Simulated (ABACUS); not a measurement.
# Band-structure run of TaN

TaN (2 atoms in the cell), computed with Kohn-Sham DFT of a periodic cell, PBE, PseudoDojo NC SR 0.4.1 PBE standard, no spin polarisation (ABACUS 3.10.1).

The structure derives from a Materials Project entry. It belongs to a series of runs on one base structure; here: bands on the converged density.

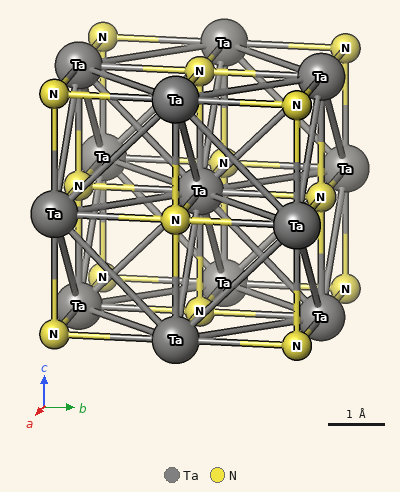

*The structure as given in the input (ball-and-stick view of the cell 4 times as large as that of the calculation, set on its symmetry axes, seen slightly off an axis). An atom can appear more than once, as a periodic image.*

Near neighbours in the periodic cell (some may lie outside the picture): Ta has 6 N at 2.21 Å and 12 Ta at 3.13 Å; N has 6 Ta at 2.21 Å.

### Results in brief

```csv
quantity,value
outcome,converged
space group (tolerance 0.01 Å),Fm-3m (225)
electrons treated,18
hardware,"4 threads of Intel Xeon (Sapphire Rapids), 32 GiB of memory available, shared host"
wall time,1.5 s (CPU time 5.8 s)
peak memory,0.48 GiB
```

### Remarks

Points of doubt noted for this run: home made orbitals. Spin–orbit coupling is left out, which matters for Ta.

### The input
```
INPUT_PARAMETERS
suffix              TaN
calculation         nscf
basis_type          lcao
pseudo_dir          ./
orbital_dir         ./
symmetry            -1
dft_functional      pbe
ecutwfc             100.0
pseudo_rcut         7
nspin               1
nbands              19
ks_solver           genelpa
smearing_method     fd
smearing_sigma      0.00367493
scf_thr             1e-07
scf_nmax            100
mixing_type         broyden
mixing_beta         0.7
init_chg            file
out_band            1
```

### File STRU
```
ATOMIC_SPECIES
Ta 180.9479 Ta.upf
N 14.0070 N.upf

NUMERICAL_ORBITAL
Ta_confined-atom_7au_4s3p3d1f.orb
N_confined-atom_6au_3s3p2d1f.orb

LATTICE_CONSTANT
1.8897261246

LATTICE_VECTORS
0.0000000000 2.2113230000 2.2113230000
2.2113230000 0.0000000000 2.2113230000
2.2113230000 2.2113230000 0.0000000000

ATOMIC_POSITIONS
Direct

Ta
0.0
1
0.5000000000 0.5000000000 0.5000000000 1 1 1

N
0.0
1
0.0000000000 0.0000000000 0.0000000000 1 1 1
```

### File KPT
```
K_POINTS
12
Line
0.00000000 0.00000000 0.00000000 10 // G
0.50000000 0.00000000 0.50000000 10 // X
0.50000000 0.25000000 0.75000000 10 // W
0.37500000 0.37500000 0.75000000 10 // K
0.00000000 0.00000000 0.00000000 10 // G
0.50000000 0.50000000 0.50000000 10 // L
0.62500000 0.25000000 0.62500000 10 // U
0.50000000 0.25000000 0.75000000 10 // W
0.50000000 0.50000000 0.50000000 10 // L
0.37500000 0.37500000 0.75000000 1 // K
0.62500000 0.25000000 0.62500000 10 // U
0.50000000 0.00000000 0.50000000 1 // X
```

Launched with:
```bash
OMP_NUM_THREADS=1 mpirun -np 4 abacus > log
```

### The program's output
```
ABACUS v3.10.1

               Atomic-orbital Based Ab-initio Computation at UStc

 ------------------------------------------------------------------------------------

 READING GENERAL INFORMATION
                           global_out_dir = OUT.TaN/
                           global_in_card = INPUT
                               pseudo_dir = ./
                              orbital_dir = ./
                                    DSIZE = 4
                                    GSIZE = 1

 READING UNITCELL INFORMATION
                                    ntype = 2
                  lattice constant (Bohr) = 1.88973
              lattice constant (Angstrom) = 1

 READING ATOM TYPE 1
                               atom label = Ta
                      L=0, number of zeta = 4
                      L=1, number of zeta = 3
                      L=2, number of zeta = 3
                      L=3, number of zeta = 1
             number of atom for this type = 1

 READING ATOM TYPE 2
                               atom label = N
                      L=0, number of zeta = 3
                      L=1, number of zeta = 3
                      L=2, number of zeta = 2
                      L=3, number of zeta = 1
             number of atom for this type = 1

                        TOTAL ATOM NUMBER = 2
DIRECT COORDINATES
    atom                   x                   y                   z     mag                  vx                  vy                  vz
taud_Ta1            0.5000000000        0.5000000000        0.5000000000  0.0000        0.0000000000        0.0000000000        0.0000000000
taud_N1            0.0000000000        0.0000000000        0.0000000000  0.0000        0.0000000000        0.0000000000        0.0000000000

                          Volume (Bohr^3) = 145.943
                             Volume (A^3) = 21.6265

 Lattice vectors: (Cartesian coordinate: in unit of a_0)
                   +0            +2.21132            +2.21132
             +2.21132                  +0            +2.21132
             +2.21132            +2.21132                  +0
 Reciprocal vectors: (Cartesian coordinate: in unit of 2 pi/a_0)
            -0.226109           +0.226109           +0.226109
            +0.226109           -0.226109           +0.226109
            +0.226109           +0.226109           -0.226109
 The esolver type has been set to : ksdft_lcao

                PAO radial cut off (Bohr) = 7

 Read in pseudopotential file is Ta.upf
                     pseudopotential type = NC
          exchange-correlation functional = PBE
                 nonlocal core correction = 1
                        valence electrons = 13
                                     lmax = 3
                           number of zeta = 4
                     number of projectors = 8
                           L of projector = 0
                           L of projector = 0
                           L of projector = 1
                           L of projector = 1
                           L of projector = 2
                           L of projector = 2
                           L of projector = 3
                           L of projector = 3
                PAO radial cut off (Bohr) = 7

 Read in pseudopotential file is N.upf
                     pseudopotential type = NC
          exchange-correlation functional = PBE
                 nonlocal core correction = 1
                        valence electrons = 5
                                     lmax = 1
                           number of zeta = 2
                     number of projectors = 4
                           L of projector = 0
                           L of projector = 0
                           L of projector = 1
                           L of projector = 1
     initial pseudo atomic orbital number = 14

 SETUP THE ELECTRONS NUMBER
            electron number of element Ta = 13
      total electron number of element Ta = 13
             electron number of element N = 5
       total electron number of element N = 5
            AUTOSET number of electrons:  = 18
                           occupied bands = 9
                                   NLOCAL = 64
                                   NBANDS = 19
                                   NBANDS = 19
                                   NLOCAL = 64

%%%%%%%%%%%%%%%%%%%%%%%%%%%%%%%%%%%%%%%%%%%%%%%%%%%%%%%%%%%%%%%%%%%%%%%%%%%%%%%%%%%%%%%%%%%%%%%%%%%%%%%%%%
 Warning: the number of valence electrons in pseudopotential > 5 for Ta: [Xe] 4f14 5d3 6s2
 Pseudopotentials with additional electrons can yield (more) accurate outcomes, but may be less efficient.
 If you're confident that your chosen pseudopotential is appropriate, you can safely ignore this warning.
%%%%%%%%%%%%%%%%%%%%%%%%%%%%%%%%%%%%%%%%%%%%%%%%%%%%%%%%%%%%%%%%%%%%%%%%%%%%%%%%%%%%%%%%%%%%%%%%%%%%%%%%%%

 SETUP THE PLANE WAVE BASIS
 energy cutoff for charge/potential (unit:Ry) = 400
            fft grid for charge/potential = [ 40, 40, 40 ]
                        fft grid division = [ 5, 5, 5 ]
        big fft grid for charge/potential = [ 8, 8, 8 ]
                                     nbxx = 128
                                     nrxx = 16000

 SETUP PLANE WAVES FOR CHARGE/POTENTIAL
                    number of plane waves = 19747
                         number of sticks = 955

 PARALLEL PW FOR CHARGE/POTENTIAL
     PROC   COLUMNS(POT)             PW
        1            239           4938
        2            239           4938
        3            239           4938
        4            238           4933
 --------------- sum -------------------
        4            955          19747
                            number of |g| = 237
                                  max |g| = 36.1456
                                  min |g| = 0.153376

----------- Double Check Mixing Parameters Begin ------------
mixing_type: broyden
mixing_beta: 0.7
mixing_gg0: 1
mixing_gg0_min: 0.1
mixing_ndim: 8
----------- Double Check Mixing Parameters End ------------

 SETUP K-POINTS
                                    nspin = 1
                                   nkstot = 102
K-POINTS DIRECT COORDINATES
 KPOINTS    DIRECT_X    DIRECT_Y    DIRECT_Z  WEIGHT
       1  0.00000000  0.00000000  0.00000000  1.0000
       2  0.05000000  0.00000000  0.05000000  1.0000
       3  0.10000000  0.00000000  0.10000000  1.0000
       4  0.15000000  0.00000000  0.15000000  1.0000
       5  0.20000000  0.00000000  0.20000000  1.0000
       6  0.25000000  0.00000000  0.25000000  1.0000
       7  0.30000000  0.00000000  0.30000000  1.0000
       8  0.35000000  0.00000000  0.35000000  1.0000
       9  0.40000000  0.00000000  0.40000000  1.0000
      10  0.45000000  0.00000000  0.45000000  1.0000
      11  0.50000000  0.00000000  0.50000000  1.0000
      12  0.50000000  0.02500000  0.52500000  1.0000
      13  0.50000000  0.05000000  0.55000000  1.0000
      14  0.50000000  0.07500000  0.57500000  1.0000
      15  0.50000000  0.10000000  0.60000000  1.0000
      16  0.50000000  0.12500000  0.62500000  1.0000
      17  0.50000000  0.15000000  0.65000000  1.0000
      18  0.50000000  0.17500000  0.67500000  1.0000
      19  0.50000000  0.20000000  0.70000000  1.0000
      20  0.50000000  0.22500000  0.72500000  1.0000
      21  0.50000000  0.25000000  0.75000000  1.0000
      22  0.48750000  0.26250000  0.75000000  1.0000
      23  0.47500000  0.27500000  0.75000000  1.0000
      24  0.46250000  0.28750000  0.75000000  1.0000
      25  0.45000000  0.30000000  0.75000000  1.0000
      26  0.43750000  0.31250000  0.75000000  1.0000
      27  0.42500000  0.32500000  0.75000000  1.0000
      28  0.41250000  0.33750000  0.75000000  1.0000
      29  0.40000000  0.35000000  0.75000000  1.0000
      30  0.38750000  0.36250000  0.75000000  1.0000
[... 72 further k points ...]

           k-point number in this process = 102
       minimum distributed K point number = 102

[... K-POINTS CARTESIAN COORDINATES: 102 rows ...]

[... K-POINTS DIRECT COORDINATES: 102 rows ...]

 SETUP PLANE WAVES FOR WAVE FUNCTIONS
     energy cutoff for wavefunc (unit:Ry) = 100
              fft grid for wave functions = [ 40, 40, 40 ]
                    number of plane waves = 3119
                         number of sticks = 283

 PARALLEL PW FOR WAVE FUNCTIONS
     PROC   COLUMNS(POT)             PW
        1             70            779
        2             71            780
        3             71            780
        4             71            780
 --------------- sum -------------------
        4            283           3119

 SET NONLOCAL PSEUDOPOTENTIAL PROJECTORS
 SET NONLOCAL PSEUDOPOTENTIAL PROJECTORS
 max number of nonlocal projetors among all species is 8

 -------------------------------------------
 NONSELF-CONSISTENT
 -------------------------------------------

 SETUP SEARCHING RADIUS FOR PROGRAM TO SEARCH ADJACENT ATOMS
                  longest orb rcut (Bohr) = 7
   longest nonlocal projector rcut (Bohr) = 2.3
                     search radius (Bohr) = 18.6
              searching radius is (Bohr)) = 18.6
         searching radius unit is (Bohr)) = 1.89
                         PeriodicBoundary = 1
                        Radius(unit:lat0) = 9.84
                                   glayer = [ 5, 5, 5 ]
                             glayer_minus = [ 4, 4, 4 ]

Find the coordinate range of the input atom(unit:lat0).
                                  min_tau = [ -17.7, -17.7, -17.7 ]
                                  max_tau = [ 19.9, 19.9, 19.9 ]
                                BoxNumber = [ 9, 9, 9 ]

 SETUP EXTENDED REAL SPACE GRID FOR GRID INTEGRATION
                          real space grid = [ 40, 40, 40 ]
                 big cell numbers in grid = [ 8, 8, 8 ]
             meshcell numbers in big cell = [ 5, 5, 5 ]
                        extended fft grid = [ 12, 12, 12 ]
                dimension of extened grid = [ 33, 33, 33 ]
                            UnitCellTotal = 125
              Atom number in sub-FFT-grid = 2
    Local orbitals number in sub-FFT-grid = 64
                                ParaV.nnr = 88848
                                 init_chg = file
 try to read charge from file
 Read in the charge density: OUT.TaN//TaN-CHARGE-DENSITY.restart

 LCAO ALGORITHM --------------- ION=   1  ELEC=   1--------------------------------
[... levels at 102 k points of this process ...]

 Density error is 0.00000000000
----------------------------------------------------------
     Energy           Rydberg                 eV
----------------------------------------------------------
 E_KohnSham     -151.0214780801      -2054.7526222715
 E_KS(sigma->0) -151.0211675567      -2054.7483973839
 E_Harris       -151.0214780801      -2054.7526222715
 E_band         -3.8989793875        -53.0483360549
 E_one_elec     -7.0617453933        -96.0799751736
 E_Hartree      15.2505483131        207.4943546822
 E_xc           -35.8333569589       -487.5378331093
 E_Ewald        -123.3763029942      -1678.6207188956
 E_entropy(-TS) -0.0006210468        -0.0084497752
 E_descf        0.0000000000         0.0000000000
 E_exx          0.0000000000         0.0000000000
 E_Fermi        1.5406562880         20.9617041763
----------------------------------------------------------

 charge density convergence is achieved
 final etot is -2054.7526223 eV
 EFERMI = 20.961704176 eV

 STATE ENERGY(eV) AND OCCUPATIONS    NSPIN == 1
 1/102 kpoint (Cartesian) = 0.0000 0.0000 0.0000 (610 pws)
       1       -48.4337      0.0196078
       2       -14.6427      0.0196078
       3       -14.6427      0.0196078
       4       -14.6427      0.0196078
       5        2.46837      0.0196078
       6        17.3607      0.0196078
       7        17.3607      0.0196078
       8        17.3607      0.0196078
       9        19.1277      0.0196078
      10        19.1277      0.0196078
      11        19.1277      0.0196078
      12        21.2527    5.80409e-05
      13        21.2527    5.80409e-05
      14        22.5644    2.35469e-16
      15        30.3549    5.05762e-84
      16        45.1260        0.00000
      17        45.1260        0.00000
      18        45.1260        0.00000
      19        46.8839        0.00000

 2/102 kpoint (Cartesian) = 0.0000 0.022611 0.0000 (611 pws)
       1       -48.4321      0.0196078
       2       -14.6626      0.0196078
       3       -14.6493      0.0196078
       4       -14.6493      0.0196078
       5        2.54546      0.0196078
       6        16.7579      0.0196078
       7        17.1864      0.0196078
       8        17.1864      0.0196078
       9        19.0042      0.0196078
      10        19.4267      0.0196078
      11        19.4267      0.0196078
      12        21.2937    2.56064e-05
      13        21.7247    4.62810e-09
      14        22.8838    3.95663e-19
      15        30.6055    3.37015e-86
      16        43.9437        0.00000
      17        43.9437        0.00000
      18        45.1721        0.00000
      19        46.0522        0.00000

 3/102 kpoint (Cartesian) = 0.0000 0.045222 0.0000 (620 pws)
       1       -48.4272      0.0196078
       2       -14.7193      0.0196078
       3       -14.6684      0.0196078
       4       -14.6684      0.0196078
       5        2.76207      0.0196078
       6        15.6071      0.0196078
       7        16.8641      0.0196078
       8        16.8641      0.0196078
       9        18.6684      0.0196078
      10        20.1129      0.0196078
      11        20.1129      0.0196078
      12        21.4143    2.29482e-06
      13        22.2205    2.28306e-13
      14        24.0898    1.32549e-29
      15        31.3191        0.00000
      16        42.1938        0.00000
      17        42.1938        0.00000
      18        43.9777        0.00000
      19        45.3078        0.00000

 4/102 kpoint (Cartesian) = 0.0000 0.067833 0.0000 (614 pws)
       1       -48.4197      0.0196078
       2       -14.8045      0.0196078
       3       -14.6981      0.0196078
       4       -14.6981      0.0196078
       5        3.07434      0.0196078
       6        14.4960      0.0196078
       7        16.5824      0.0196078
       8        16.5824      0.0196078
       9        18.1997      0.0196078
      10        20.9671     0.00927949
      11        20.9671     0.00927949
      12        21.6075    4.81745e-08
      13        22.5772    1.82006e-16
      14        25.7170    9.73056e-44
      15        32.4052        0.00000
      16        40.5091        0.00000
      17        40.5091        0.00000
      18        41.4333        0.00000
      19        45.5308        0.00000

 5/102 kpoint (Cartesian) = 0.0000 0.090444 0.0000 (618 pws)
       1       -48.4102      0.0196078
       2       -14.9068      0.0196078
       3       -14.7354      0.0196078
       4       -14.7354      0.0196078
       5        3.41144      0.0196078
       6        13.6417      0.0196078
       7        16.3950      0.0196078
       8        16.3950      0.0196078
       9        17.6798      0.0196078
      10        21.8608    3.03985e-10
      11        21.8804    2.05304e-10
      12        21.8804    2.05304e-10
      13        22.9799    5.78380e-20
      14        27.2908    2.08432e-57
      15        33.7596        0.00000
      16        38.8085        0.00000
      17        39.0289        0.00000
      18        39.0289        0.00000
      19        45.8461        0.00000

 6/102 kpoint (Cartesian) = 0.0000 0.11305 0.0000 (615 pws)
       1       -48.3997      0.0196078
       2       -15.0141      0.0196078
       3       -14.7766      0.0196078
       4       -14.7766      0.0196078
       5        3.68858      0.0196078
       6        13.1572      0.0196078
       7        16.3080      0.0196078
       8        16.3080      0.0196078
       9        17.1712      0.0196078
      10        22.1561    8.28198e-13
      11        22.7649    4.26698e-18
      12        22.7649    4.26698e-18
      13        23.4547    4.35382e-24
      14        28.5481    2.49705e-68
      15        35.2770        0.00000
      16        36.2638        0.00000
      17        37.8521        0.00000
      18        37.8521        0.00000
      19        45.9217        0.00000

[... levels at 96 further k points ...]

 --------------------------------------------
 !FINAL_ETOT_IS -2054.752622271532 eV
 --------------------------------------------

 Output bands in file: OUT.TaN/BANDS_1.dat
```

### Standard output
```
ABACUS v3.10.1

Local thread limit: 96
               Atomic-orbital Based Ab-initio Computation at UStc

%%%%%%%%%%%%%%%%%%%%%%%%%%%%%%%%%%%%%%%%%%%%%%%%%%%%%%%%%%%%%%%%%%%%%%%%%%%%%%%%%%%%%%%%%%%%%%%%%%%%%%%%%
 Warning: the number of valence electrons in pseudopotential > 5 for Ta: [Xe] 4f14 5d3 6s2
 Pseudopotentials with additional electrons can yield (more) accurate outcomes, but may be less efficient.
 If you're confident that your chosen pseudopotential is appropriate, you can safely ignore this warning.
%%%%%%%%%%%%%%%%%%%%%%%%%%%%%%%%%%%%%%%%%%%%%%%%%%%%%%%%%%%%%%%%%%%%%%%%%%%%%%%%%%%%%%%%%%%%%%%%%%%%%%%%%

 UNIFORM GRID DIM        : 40 * 40 * 40
 UNIFORM GRID DIM(BIG)   : 8 * 8 * 8
 ---------------------------------------------------------
 ---------------------------------------------------------
 SPIN    KPOINTS         PROCESSORS  THREADS     NBASE
 1       102             4           4           64
 ---------------------------------------------------------
 Use Systematically Improvable Atomic bases
 ---------------------------------------------------------
 ELEMENT ORBITALS        NBASE       NATOM       XC
 Ta      4s3p3d1f-7au    35          1
 N       3s3p2d1f-6au    29          1
 ---------------------------------------------------------
 Initial plane wave basis and FFT box
 ---------------------------------------------------------
 -------------------------------------------
 NONSELF-CONSISTENT :
 -------------------------------------------
 START CHARGE      : file
 ITER       ETOT/eV          EDIFF/eV         DRHO     TIME/s
 GE1     -2.05475262e+03   0.00000000e+00   0.0000e+00   0.92
```
